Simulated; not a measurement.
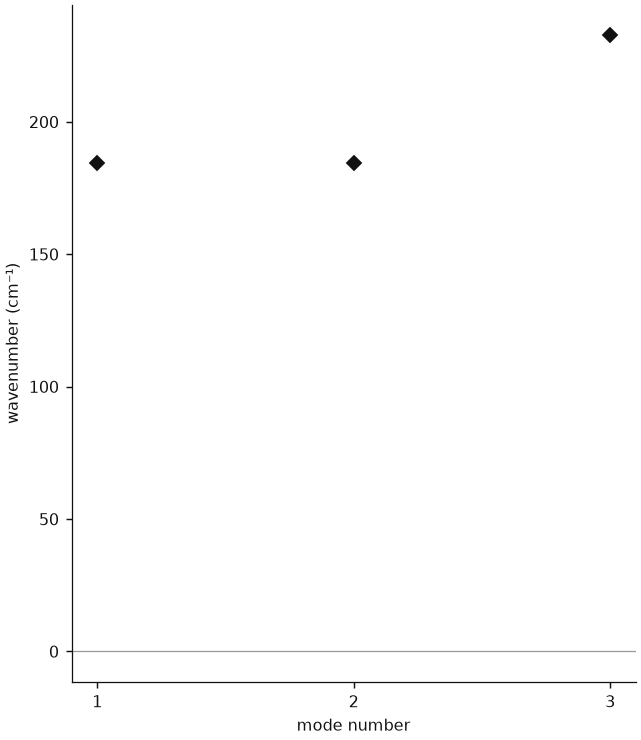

The picture above shows the zone-centre optical phonon frequencies (the three acoustic modes are left out).

How it was computed, with an electronic-structure code: harmonic phonon frequencies at the zone centre with atoms at rest in the given cell, without the long-range term of polar modes, the three translations left out, imaginary frequencies are negative; plane waves with PAW datasets, Γ-centred k mesh. Level: PBE, no spin polarisation.

For which of these solids was it computed?
A. Ru, P6_3/mmc (No. 194), 14.1 Å³/atom
B. SnS₂, P6_3mc (No. 186), 27.6 Å³/atom
C. ZrO₂, Fm-3m (No. 225), 11.2 Å³/atom

A, Ru: modes from 184.5 to 232.6 cm⁻¹. The others give: ZrO₂, modes from 214.6 to 545.2 cm⁻¹; SnS₂, modes from 5.2 to 342.8 cm⁻¹.

For Ru, limits of the calculation: metal sensitive to the k mesh.

For SnS₂, limits of the calculation: weakly bound, no dispersion correction.

Timing: 3 timed runs behind this (PBE phonon) needed 13 s to 2.4 min of wall time each, on 1 to 2 threads of AMD EPYC 9R45 (Zen 5) or Intel Xeon 6975P-C (Granite Rapids). The hosts were shared with other jobs. The program was a development build.
